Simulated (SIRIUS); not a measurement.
# C: 7 runs along one coordinate

System: C (Fd-3m, 2 atoms in the cell).
Method: Kohn-Sham DFT of a periodic cell, PBEsol, dojo-sr-pbesol-0.4.1-standard, no spin polarisation (SIRIUS 7.12.0).

The 7 runs differ only in the geometry, by an even scaling of the cell at fixed fractional positions. The structure derives from an entry of the Crystallography Open Database.

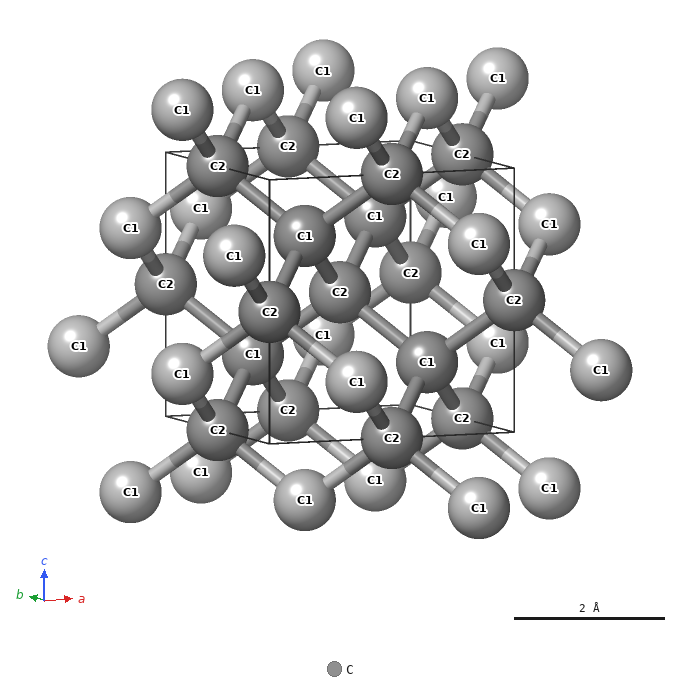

Figure 1. The structure of run 4 (ball-and-stick view of the cell 4 times as large as that of the calculation, set on its symmetry axes, seen slightly off an axis; neighbours outside the cell are drawn fainter; atoms are numbered from 1 in the order of the input). An atom can appear more than once, as a periodic image.

## Input of run 4
```
{
  "control": {
    "processing_unit": "cpu",
    "verbosity": 2,
    "num_bands_to_print": 10,
    "print_forces": true,
    "print_stress": true
  },
  "parameters": {
    "electronic_structure_method": "pseudopotential",
    "xc_functionals": ["XC_GGA_X_PBE_SOL", "XC_GGA_C_PBE_SOL"],
    "gk_cutoff": 9.1,
    "pw_cutoff": 18.2,
    "ngridk": [13, 13, 13],
    "shiftk": [0, 0, 0],
    "smearing": "fermi_dirac",
    "smearing_width": 0.0018374661,
    "num_bands": 10,
    "num_mag_dims": 0,
    "num_dft_iter": 100,
    "energy_tol": 1e-08,
    "density_tol": 1e-06
  },
  "iterative_solver": {
    "type": "davidson",
    "min_tolerance": 1e-10
  },
  "mixer": {
    "type": "anderson",
    "beta": 0.7,
    "max_history": 8
  },
  "settings": {
    "tol_ne": 1e-10,
    "pseudo_grid_cutoff": 6.5
  },
  "unit_cell": {
    "lattice_vectors": [
      [0.0, 3.370080878874, 3.370080878874],
      [3.370080878874, 0.0, 3.370080878874],
      [3.370080878874, 3.370080878874, 0.0]
    ],
    "atom_coordinate_units": "lattice",
    "atom_types": ["C"],
    "atom_files": {
      "C": "C.json"
    },
    "atoms": {
      "C": [
        [0.75, 0.75, 0.75],
        [0.5, 0.5, 0.5]
      ]
    }
  }
}
```

Command:
```bash
upf_to_json C.upf
OMP_NUM_THREADS=1 sirius.scf --input=sirius.json --output=out.json --task=0
```

Run 3 differs from it as follows:
```diff
-      [0.0, 3.370080878874, 3.370080878874],
-      [3.370080878874, 0.0, 3.370080878874],
-      [3.370080878874, 3.370080878874, 0.0]
+      [0.0, 3.347462204915, 3.347462204915],
+      [3.347462204915, 0.0, 3.347462204915],
+      [3.347462204915, 3.347462204915, 0.0]
```

## Results, with one run withheld

| run | volume per atom (Å³) | free energy per atom, from the lowest run given (meV) | pressure (GPa) | gap on the mesh (eV) |
| --- | --- | --- | --- | --- |
| 1 | 5.332 | 24.25 | 27.13 | 4.20 |
| 2 | 5.445 | 8.90 | 16.05 | 4.15 |
| 3 | 5.558 | ? | ? | ? |
| 4 | 5.672 | 0.00 | −3.22 | 4.05 |
| 5 | 5.785 | 5.17 | −11.57 | 4.01 |
| 6 | 5.899 | 15.97 | −19.18 | 3.96 |
| 7 | 6.012 | 31.91 | −26.10 | 3.92 |

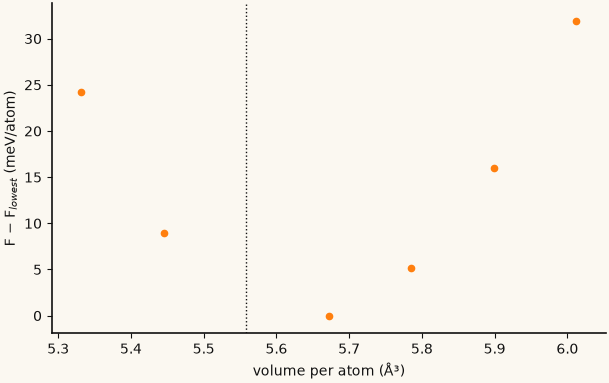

Figure 2. Free energy per atom of the runs given; the dotted line marks run 3.

What should run 3 give?

A cubic polynomial in V^(−2/3) (the Birch–Murnaghan form), fitted to the 6 runs given, misses them by at most 0.04 meV per atom. With x = V^(−2/3) − 0.31404 Å⁻², it reads F = 0.21856 − 653.27 x + 1.7868e+05 x² − 67505 x³ (meV per atom). At run 3 it gives 1.05 meV per atom, and the run itself gives 1.05. The slope of the fit gives a pressure −dF/dV of 6.18 GPa there, and the run prints 5.96 GPa. The two needn't agree exactly: the fit is approximate, and the printed stress carries an error of its own. The fit has its minimum at 5.633 Å³ per atom, where V d²F/dV² gives 450 GPa: the bulk modulus at this level, since symmetry fixes the shape and the positions. The gap on the mesh goes, without turning, from 4.20 eV in run 1 to 3.92 eV in run 7; run 3 has 4.10 eV. These are gaps of this functional on this mesh, which can miss the band edges; they aren't the measured gap.

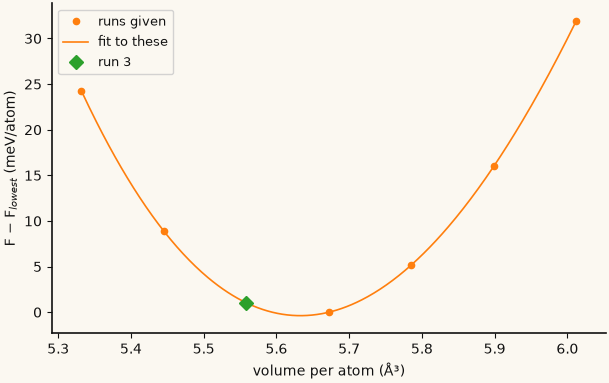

Figure 3. The fit and the withheld run.

## Some lines of the output (run 3)
```
[...]
[find] band gap (eV)                  :       4.09917065
[find] Efermi                         :       0.60967324
[find] band gap (eV)                  :       4.09913764
[find] Efermi                         :       0.60967375
[find] band gap (eV)                  :       4.09921291
[find] Efermi                         :       0.60967255
[find] band gap (eV)                  :       4.09923817
[find] Efermi                         :       0.60967217
[find] band gap (eV)                  :       4.09923764
[find] Efermi                         :       0.60967218
[find] band gap (eV)                  :       4.09924000
[find] Efermi                         :       0.60967216
[find] band gap (eV)                  :       4.09924567
[find] Efermi                         :       0.60967208
```

Run times: 7 timed runs behind this (PBEsol single point; inputs of 2 atoms) needed 10 to 16 s of wall time each (median 16 s), on one thread of Intel Xeon Platinum 8259CL (Skylake/Cascade Lake). The hosts were shared, so the times are rough.
